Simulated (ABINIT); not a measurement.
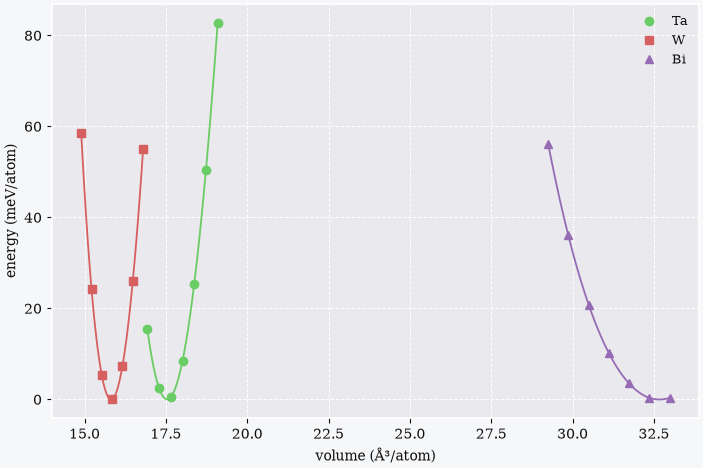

Energy against volume, with one curve for each element, for Bi, Ta and W (all in space group Im-3m (No. 229)).

Settings that differ: Ta: wave cutoff 517 eV, k mesh 11×11×11; W: wave cutoff 435 eV, k mesh 12×12×12; Bi: wave cutoff 408 eV, k mesh 9×9×9.

The fitted equilibrium volumes, smallest first, are W 15.816, Ta 17.537, Bi 32.669 Å³/atom. The fitted bulk moduli, smallest first, are Bi 39.9, Ta 222.2, W 318.5 GPa.

Computed with ABINIT 10.8.3: plane-wave DFT, no spin polarisation; energies at scaled volumes of the given cell, shape and fractions fixed, counted from the fit's minimum, third-order Birch-Murnaghan fit. Level: BLYP with D3.

occupations Fermi–Dirac; smearing width 0.05 eV; potentials JTH PAW PBE v2.0.

Note: pressures at fixed basis lie under the slope of the energies; spin-orbit coupling left out, heavy elements (Bi); the cutoff is too low for a sound stress, which is left out (Bi).

Timing: 3 timed runs behind this (BLYP+D3 equation of state) needed 41 to 83 s of wall time each, on one thread of Arm Neoverse N1 or Intel Xeon Platinum 8488C (Sapphire Rapids). Launch command: `abinit run.abi > log 2>&1`. The hosts were shared with other jobs, which can slow a run.
